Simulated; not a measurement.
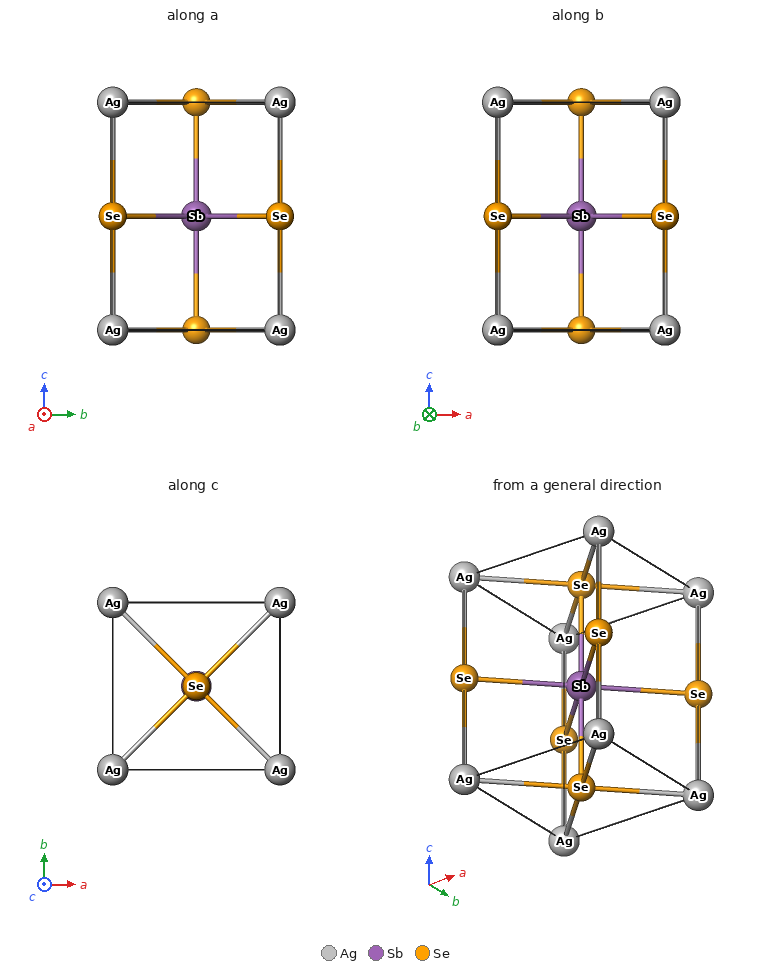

Shown here is a ball-and-stick view of the crystal, taken along the a axis, along the b axis, along the c axis and from a general direction. The conventional unit cell is outlined; an atom on or near a face, edge or corner is repeated at each equivalent position.

Cell constants: a = 4.174 Å, b = 4.174 Å, c = 5.686 Å, α = 90.00°, β = 90.00°, γ = 90.00°.

Bonds shown: Ag–Se up to 3.44 Å, Sb–Se up to 3.37 Å (cut-off distances).

Q: Find the formula by counting the atoms in the cell.

A: AgSbSe₂. The cell holds 1 Ag, 1 Sb, 2 Se, counting shared atoms by their share.

Q: Identify the space group.

A: P4/mmm (No. 123), with Ag on 1a, Sb on 1d, Se on 1b and Se on 1c.

Q: What is Sb bonded to?

A: Each Sb has six Se in an octahedral arrangement at about 2.8 to 3.0 Å.

Q: Describe the bonded network.

A: The bonds build a three-dimensional framework.

Origin of the cell: a structure listed in the Materials Project, with elements exchanged, so it need not be a known form of the compound. The cell was then strained or its atoms displaced on purpose. It was set up as input for a calculation with the program.

The PBEsol single point behind this (4 atoms in its input) was stopped at its time limit after 44 s of wall time on one thread (processor not recorded). Launch command: `dft run input.yaml --threads 1 --pin off --max-ram 1331MiB --backend cpu --events-out ev --progress --plain --runs-dir out`. The program was a development build.
